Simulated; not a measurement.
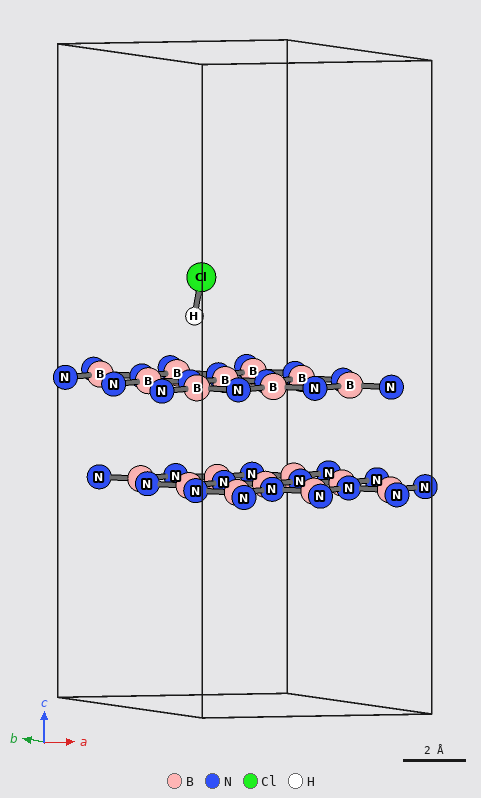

A ball-and-stick rendering, viewed from the side at a slight tilt. The frame is the simulation cell; atoms at its boundary are shown with their periodic copies. A few atoms beyond the faces are included.

B18HN18Cl, a = 7.52 Å, b = 7.52 Å, c = 21.31 Å, α = 90.00°, β = 90.00°, γ = 120.00°.

Calculation details: DFT PBE+D3(BJ), scalar-relativistic, plane waves, PAW; plane waves up to 420 eV, a 3×3×1 k-point grid, Gaussian smearing of 0.05 eV, no spin polarisation.

**Does it come out as a metal, or with a gap?**

An insulator at this level, with a gap of 4.53 eV on the k-mesh (the true edges may lie between mesh points, so the gap can be somewhat smaller).

The initial geometry was a structure based on an entry of the Crystallography Open Database, from which, or from its relaxed cell, a slab was cut and an adsorbate added. The atoms were relaxed in a fixed cell with DFT PBE+D3(BJ), scalar-relativistic, plane waves, PAW, but for 18 held in place.

Time and hardware: the PBE+D3(BJ) relaxation behind this (38 atoms in its input) took 2.8 min of wall time on 4 threads of AMD EPYC 9R45 (Zen 5), with a peak memory of 2.6 GiB. The host was shared with other jobs. The program was a development build.
